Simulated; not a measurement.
System: InAs, space group Fm-3m (No. 225).

The given structure:
```
CELL_PARAMETERS angstrom
0.00000 -2.82646 -2.82646
0.00000 2.82646 -2.82646
5.65293 0.00000 0.00000
ATOMIC_POSITIONS crystal
In 0.50000 0.50000 0.00000
In 0.00000 0.00000 0.50000
As 0.50000 0.50000 0.50000
As 0.00000 0.00000 0.00000
```

Displacement pattern for amplitude 1 (x, y, z for each atom, in the order of the cell):
```
atom     x      y     z
 In1  0.00  -0.65  0.00
 In2  0.00  -0.65  0.00
 As3  0.00   1.00  0.00
 As4  0.00   1.00  0.00
```

Calculation: a normal mode of the cell frozen into a crystal at growing amplitude, by plane-wave density functional theory with PAW datasets, free energies less that of the undisturbed cell; scalar-relativistic. Level: PBEsol, no spin polarisation.

- wave cutoff: 420 eV
- k mesh: 16×16×12
- occupations: Gaussian
- smearing width: 0.15 eV
- k shift: (0, 0, 0) (mesh steps)
- start: relaxed

Predict the energy change and force along the mode against mode amplitude. The mode amplitude takes the values −0.20, −0.10, 0.00, 0.15 Å.

The energy rises on both sides of the starting structure, which is therefore the lowest of these points. The energy change is 364.9 meV/cell at mode amplitude −0.20 Å and 182.8 meV/cell at 0.15 Å; the lowest computed point is at mode amplitude 0.00 Å (0.0 meV/cell). The force along the mode falls from 4.58 eV/Å at mode amplitude −0.20 Å to −2.81 eV/Å at 0.15 Å, and changes sign near 0.00 Å.

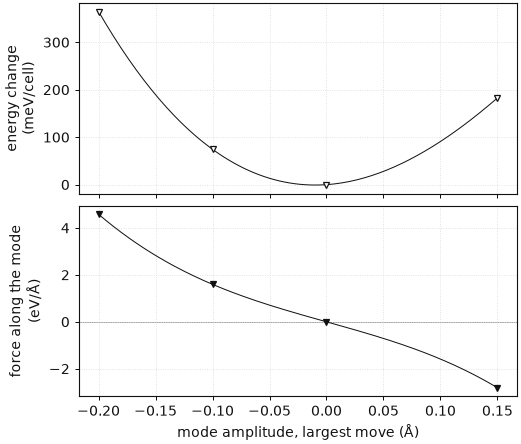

Cost: 4 of the runs behind this (PBEsol single point; inputs of 4 atoms) took 84 s to 3 min of wall time each, on 2 threads of Intel Xeon at 2.5 GHz (Skylake/Cascade Lake). Launch command: `dft run input.yaml --threads 2 --pin off --max-ram 5120MiB --backend cpu --events-out ev --progress --plain --runs-dir out`. The hosts were shared, and the program was a development build.
